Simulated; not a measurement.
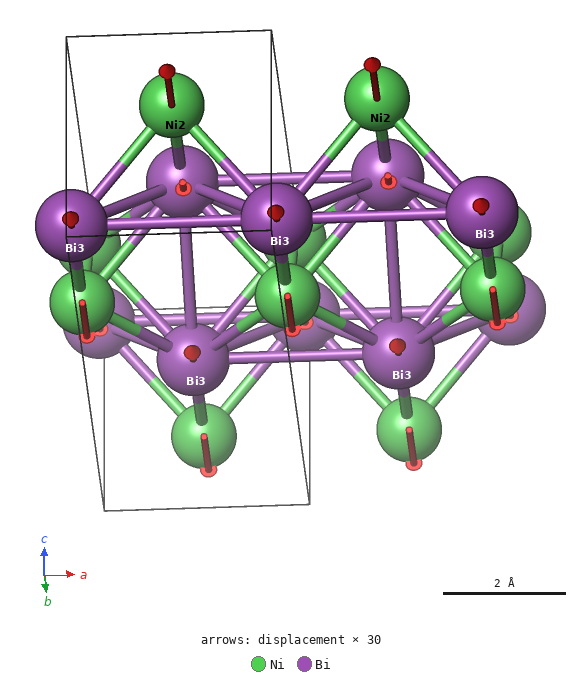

This is a relaxation of crystalline NiBi (set up in Cmcm) (coarse preliminary run). The starting structure is drawn; red arrows show the displacements (the part carried along by the change of the cell is left out), 30 times their true length.

A ball-and-stick model of the conventional cell (2 times the calculation's cell), repeated 2 × 1 × 1 with one cell outlined, seen from a free direction. Lengths and directions refer to the drawn axes.

Theory: DFT PBE, scalar-relativistic, plane waves, PAW.

The input:
```yaml
crystal:
  lattice:
    - [1.69365, -4.70395, 0.0]
    - [1.69365, 4.70395, 0.0]
    - [0.0, 0.0, 3.7587]
  atoms:
    - { symbol: Ni, position: [0.5788, 0.4212, 0.25] }
    - { symbol: Ni, position: [0.4212, 0.5788, 0.75] }
    - { symbol: Bi, position: [0.8586, 0.1414, 0.25] }
    - { symbol: Bi, position: [0.1414, 0.8586, 0.75] }
basis:
  ecutwfc: 420
kpoints:
  mp_grid: { grid: [6, 6, 6] }
hamiltonian:
  xc: pbe
scf:
  occupations: { method: gaussian, width: 0.1 }
output:
  forces: true
  stress: true
  eigenvalues: true
relax:
  adjacent_minimum: "off"
  f_tol: 0.05
  max_steps: 70
  cell: { stress_tol: 0.5 }
```

Launched with:
```bash
dft run input.yaml --threads 2 --pin off --max-ram 5120MiB --backend cpu --events-out ev --progress --plain --runs-dir out
```

Which element moves most?

Answer. Nickel: up to 0.047 Å, against 0.016 Å for bismuth.

What did the optimiser do to the structure, and how much energy did it gain?

Answer. The energy falls by 1.796 eV per cell of the calculation in 5 accepted moves (7 points after the start). The largest force component goes from 0.42 to 0.012 eV/Å. Pressure: 42.87 GPa at the start and 0.09 GPa at the end. At 2 points the geometry stayed and the basis and grid were re-selected for the new cell (energy shift of 23.1 meV per cell of the calculation at most each time). The largest moves relative to the cell, 0.047 Å, are those of Ni1 and Ni2. Ni1 goes along +b. Largest moves by element: Ni 0.047 Å, Bi 0.016 Å. Cell: a 3.387 → 3.737 Å (+10.3 %), b 9.408 → 10.106 Å (+7.4 %), c 3.759 → 4.083 Å (+8.6 %). Volume +28.7 %. Among the contacts that change: Bi3–Bi3 3.387 → 3.737 Å, Bi3–Bi4 3.252 → 3.552 Å, Ni1–Bi3 2.632 → 2.891 Å, Ni1–Bi4 2.598 → 2.846 Å. The space group stays Cmcm (No. 63). The run took 32 s on 2 threads of Arm Neoverse V2, on a shared host, peak memory 0.46 GiB.
